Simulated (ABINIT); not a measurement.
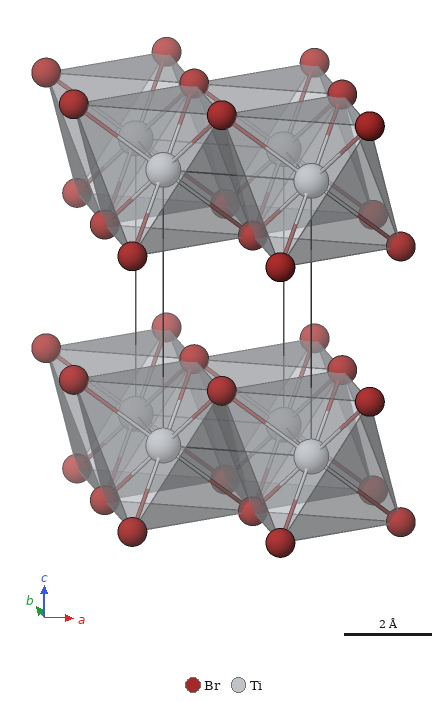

Fig. 1: The structure as given in the input (polyhedral view of the cell of the calculation, seen slightly off an axis; polyhedra are completed across the faces of the cell). An atom can appear more than once, as a periodic image.

## Run report: TiBr$_{2}$, optical-spectrum calculation (part 1 of 2)

- system: TiBr$_{2}$ (3 atoms in the cell)
- method: Kohn-Sham DFT of a periodic cell, PBEsol, PseudoDojo NC SR PBEsol v0.4.1 standard, no spin polarisation (ABINIT 10.8.3)

The structure derives from an entry of the Crystallography Open Database.

The input:
```
ndtset 3

pp_dirpath "./"
pseudos "Br.upf, Ti.upf"

acell 6.8578161063 6.8578161062 12.2681020011
rprim
     1.0000000000     0.0000000000     0.0000000000
    -0.5000000000     0.8660254038     0.0000000000
     0.0000000000     0.0000000000     1.0000000000
ntypat 2
znucl 35 22
natom 3
typat 1 1 2
xred
            2/3            1/3            3/4
            1/3            2/3            1/4
            0.0            0.0            0.0

ecut 38.0

ngkpt 8 8 4
nshiftk 1
shiftk 0.0 0.0 0.5
istwfk *1

ixc -116133

occopt 3
tsmear 0.05 eV

nstep 80

iomode 3
prteig 0
prtebands 0

nband1 17
tolvrs1 1.0e-12
prtden1 1
prtwf1 0
kptopt1 1

iscf2 -3
getden2 1
nband2 29
nbdbuf2 4
tolwfr2 1.0e-12
nstep2 120
prtden2 0
kptopt2 1

optdriver3 8
wfk_task3 "wfk_optics_fullbz"
getwfk3 2
nband3 25
kptopt3 1
prtevk3 1
inclvkb3 2
```

File optic.abi:
```
&FILES
 ddkfile_1 = 'runo_DS3_1_EVK.nc',
 ddkfile_2 = 'runo_DS3_2_EVK.nc',
 ddkfile_3 = 'runo_DS3_3_EVK.nc',
 wfkfile = 'runo_DS3_WFK.nc'
/
&PARAMETERS
 broadening = 0.003675,
 domega = 0.002,
 maxomega = 0.8,
 scissor = 0.000000,
 tolerance = 0.002
/
&COMPUTATIONS
 num_lin_comp = 2,
 lin_comp = 11,33,
 num_nonlin_comp = 0
/
```

Launch command:
```bash
abinit run.abi > log 2>&1
optic optic.abi > optic.log 2>&1
```

Log:
```
.Version 10.8.3 of ABINIT
 DATASET    1 : space group P-3 m 1 (#164); Bravais hP (primitive hexag.)
================================================================================
 Values of the parameters that define the memory need for DATASET  1.
     intxc =       0    ionmov =       0      iscf =       7    lmnmax =       6
     lnmax =       6     mgfft =      72  mpssoang =       3    mqgrid =    3405
     natom =       3  nloc_mem =       1    nspden =       1   nspinor =       1
    nsppol =       1      nsym =      12    n1xccc =    2501    ntypat =       2
    occopt =       3   xclevel =       2
       mpw =        5638          nfft =      115200          nkpt =          30
================================================================================
================================================================================

 DATASET    2 : space group P-3 m 1 (#164); Bravais hP (primitive hexag.)
================================================================================
 Values of the parameters that define the memory need for DATASET  2.
     intxc =       0    ionmov =       0      iscf =      -3    lmnmax =       6
     lnmax =       6     mgfft =      72  mpssoang =       3    mqgrid =    3405
     natom =       3  nloc_mem =       1    nspden =       1   nspinor =       1
    nsppol =       1      nsym =      12    n1xccc =    2501    ntypat =       2
    occopt =       3   xclevel =       2
       mpw =        5638          nfft =      115200          nkpt =          30
================================================================================
================================================================================

 DATASET    3 : space group P-3 m 1 (#164); Bravais hP (primitive hexag.)
================================================================================
 Values of the parameters that define the memory need for DATASET  3.
     intxc =       0    ionmov =       0      iscf =       7    lmnmax =       6
     lnmax =       6     mgfft =      72  mpssoang =       3    mqgrid =    3405
     natom =       3  nloc_mem =       1    nspden =       1   nspinor =       1
    nsppol =       1      nsym =      12    n1xccc =    2501    ntypat =       2
    occopt =       3   xclevel =       2
       mpw =        5638          nfft =      115200          nkpt =          30
================================================================================
================================================================================

--------------------------------------------------------------------------------
------------- Echo of variables that govern the present computation ------------
--------------------------------------------------------------------------------
 -outvars: echo values of preprocessed input variables --------
            acell      6.8578161063E+00  6.8578161062E+00  1.2268102001E+01 Bohr
              amu      7.99040000E+01  4.78800000E+01
             ecut      3.80000000E+01 Hartree
           getden1          0
           getden2          1
           getden3          0
           getwfk1          0
           getwfk2          0
           getwfk3          2
             iscf1          7
             iscf2         -3
             iscf3          7
              ixc     -116133
           jdtset        1    2    3
         kptrlatt        8    0    0      0    8    0      0    0    4
          kptrlen      4.90724080E+01
            natom           3
            nband1         17
            nband2         29
            nband3         25
           nbdbuf1          0
           nbdbuf2          4
           nbdbuf3          0
           ndtset           3
            ngfft          40      40      72
             nkpt          30
            nstep1         80
            nstep2        120
            nstep3         80
             nsym          12
           ntypat           2
           occopt           3
        optdriver1          0
        optdriver2          0
        optdriver3          8
           prtden1          1
           prtden2          0
           prtden3          1
        prtebands           0
           prteig           0
           prtevk1          0
           prtevk2          0
           prtevk3          1
            prtwf1          0
            prtwf2          1
            prtwf3          1
            rprim      1.0000000000E+00  0.0000000000E+00  0.0000000000E+00
                      -5.0000000000E-01  8.6602540380E-01  0.0000000000E+00
                       0.0000000000E+00  0.0000000000E+00  1.0000000000E+00
           shiftk      0.00000000E+00  0.00000000E+00  5.00000000E-01
          spgroup         164
           tolvrs1     1.00000000E-12
           tolvrs2     0.00000000E+00
           tolvrs3     0.00000000E+00
           tolwfr1     0.00000000E+00
           tolwfr2     1.00000000E-12
           tolwfr3     0.00000000E+00
           tsmear      1.83746611E-03 Hartree
            typat      1  1  2
         wfk_task1          0
         wfk_task2          0
         wfk_task3          7
           xangst      1.8144999988E+00  1.0476020627E+00  4.8689999967E+00
                       1.7639252995E-11  2.0952041255E+00  1.6229999989E+00
                       0.0000000000E+00  0.0000000000E+00  0.0000000000E+00
            xcart      3.4289080532E+00  1.9796809875E+00  9.2010765008E+00
                       3.3333357226E-11  3.9593619750E+00  3.0670255003E+00
                       0.0000000000E+00  0.0000000000E+00  0.0000000000E+00
             xred      6.6666666667E-01  3.3333333333E-01  7.5000000000E-01
                       3.3333333333E-01  6.6666666667E-01  2.5000000000E-01
                       0.0000000000E+00  0.0000000000E+00  0.0000000000E+00
            znucl       35.00000   22.00000

================================================================================

 chkinp: Checking input parameters for consistency, jdtset=   1.

 chkinp: Checking input parameters for consistency, jdtset=   2.

 chkinp: Checking input parameters for consistency, jdtset=   3.

================================================================================
== DATASET  1 ==================================================================

--- !DatasetInfo
iteration_state: {dtset: 1, }
dimensions: {natom: 3, nkpt: 30, mband: 17, nsppol: 1, nspinor: 1, nspden: 1, mpw: 5638, }
cutoff_energies: {ecut:  38.0, pawecutdg:  -1.0, }
electrons: {nelect:   2.60000000E+01, charge:   0.00000000E+00, occopt:   3.00000000E+00, tsmear:   1.83746611E-03, }
meta: {optdriver: 0, ionmov: 0, optcell: 0, iscf: 7, paral_kgb: 0, }
...

 Real(R)+Recip(G) space primitive vectors, cartesian coordinates (Bohr,Bohr^-1):
 R(1)=  6.8578161  0.0000000  0.0000000  G(1)=  0.1458190  0.0841886  0.0000000
 R(2)= -3.4289081  5.9390430  0.0000000  G(2)=  0.0000000  0.1683773  0.0000000
 R(3)=  0.0000000  0.0000000 12.2681020  G(3)=  0.0000000  0.0000000  0.0815122
 Unit cell volume ucvol=  4.9966586E+02 bohr^3
 Angles (23,13,12)=  9.00000000E+01  9.00000000E+01  1.20000000E+02 degrees

 getcut: wavevector=  0.0000  0.0000  0.0000  ngfft=  40  40  72
         ecut(hartree)=     38.000   => boxcut(ratio)=   2.10193

--- Pseudopotential description ------------------------------------------------
- pspini: atom type   1  psp file is ./Br.upf
  35.00000   7.00000  180301                  znucl, zion, pspdat
12 -116133 2 -1 1098                          pspcod,pspxc,lmax,lloc,mmax
     nproj     2     2     2

- pspini: atom type   2  psp file is ./Ti.upf
  22.00000  12.00000  180301                  znucl, zion, pspdat
12 -116133 2 -1 1586                          pspcod,pspxc,lmax,lloc,mmax
     nproj     2     2     2

   9.53364243E+02                                ecore*ucvol(ha*bohr**3)
--------------------------------------------------------------------------------

================================================================================

--- !BeginCycle
iteration_state: {dtset: 1, }
solver: {iscf: 7, nstep: 80, nline: 4, wfoptalg: 0, }
tolerances: {tolvrs: 1.00E-12, }
...

     iter   Etot(hartree)      deltaE(h)  residm     vres2
 ETOT  1  -90.700419028355    -9.070E+01 9.703E-02 1.164E+02
 ETOT  2  -90.609815418776     9.060E-02 1.113E-01 2.574E+03
 ETOT  3  -90.815586579200    -2.058E-01 4.069E-02 3.902E+02
 ETOT  4  -90.847537813172    -3.195E-02 1.933E-02 2.195E+01
 ETOT  5  -90.848710297490    -1.172E-03 1.455E-02 7.563E-01
 ETOT  6  -90.848789825554    -7.953E-05 1.168E-02 5.128E-01
 ETOT  7  -90.848852595686    -6.277E-05 1.295E-02 5.286E-03
 ETOT  8  -90.848854604288    -2.009E-06 5.923E-03 2.798E-04
 ETOT  9  -90.848854970048    -3.658E-07 2.845E-03 2.941E-05
 ETOT 10  -90.848855078634    -1.086E-07 1.571E-03 4.814E-06
 ETOT 11  -90.848855111338    -3.270E-08 4.473E-04 1.990E-08
 ETOT 12  -90.848855120802    -9.464E-09 5.446E-04 6.707E-09
 ETOT 13  -90.848855123534    -2.732E-09 1.407E-04 7.223E-10
 ETOT 14  -90.848855124306    -7.713E-10 1.733E-04 3.733E-10
 ETOT 15  -90.848855124527    -2.209E-10 4.607E-05 5.309E-11
 ETOT 16  -90.848855124594    -6.719E-11 5.686E-05 1.118E-11
 ETOT 17  -90.848855124610    -1.623E-11 1.568E-05 2.373E-12
 ETOT 18  -90.848855124610     4.263E-13 1.950E-05 1.756E-12
 ETOT 19  -90.848855124615    -5.116E-12 5.502E-06 2.272E-13

 At SCF step   19       vres2   =  2.27E-13 < tolvrs=  1.00E-12 =>converged.

 Cartesian components of stress tensor (hartree/bohr^3)
  sigma(1 1)=  1.76965926E-04  sigma(3 2)=  0.00000000E+00
  sigma(2 2)=  1.76965926E-04  sigma(3 1)=  0.00000000E+00
  sigma(3 3)=  6.89008888E-05  sigma(2 1)= -3.36374069E-14

--- !ResultsGS
iteration_state: {dtset: 1, }
comment   : Summary of ground state results
lattice_vectors:
- [  6.8578161,   0.0000000,   0.0000000, ]
- [ -3.4289081,   5.9390430,   0.0000000, ]
- [  0.0000000,   0.0000000,  12.2681020, ]
lattice_lengths: [   6.85782,    6.85782,   12.26810, ]
lattice_angles: [ 90.000,  90.000, 120.000, ] # degrees, (23, 13, 12)
lattice_volume:   4.9966586E+02
convergence: {deltae: -5.116E-12, res2:  2.272E-13, residm:  5.502E-06, diffor: null, }
etotal    :  -9.08488551E+01
entropy   :   0.00000000E+00
fermie    :   2.19649948E-01
cartesian_stress_tensor: # hartree/bohr^3
- [  1.76965926E-04,  -3.36374069E-14,   0.00000000E+00, ]
- [ -3.36374069E-14,   1.76965926E-04,   0.00000000E+00, ]
- [  0.00000000E+00,   0.00000000E+00,   6.89008888E-05, ]
pressure_GPa:  -4.1467E+00
xred      :
- [  6.6667E-01,   3.3333E-01,   7.5000E-01, Br]
- [  3.3333E-01,   6.6667E-01,   2.5000E-01, Br]
- [  0.0000E+00,   0.0000E+00,   0.0000E+00, Ti]
cartesian_forces: # hartree/bohr
- [ -0.00000000E+00,  -3.02253549E-29,   6.52431417E-03, ]
- [ -0.00000000E+00,  -3.02253549E-29,  -6.52431417E-03, ]
- [ -0.00000000E+00,   6.04507099E-29,  -0.00000000E+00, ]
force_length_stats: {min:   6.04507099E-29, max:   6.52431417E-03, mean:   4.34954278E-03, }
...

 Integrated electronic density in atomic spheres:
```

A run of the ABINIT calculation behind this (3 atoms in its input) took 4.7 min of wall time on one thread of Arm Neoverse V2. The host was shared with other jobs.
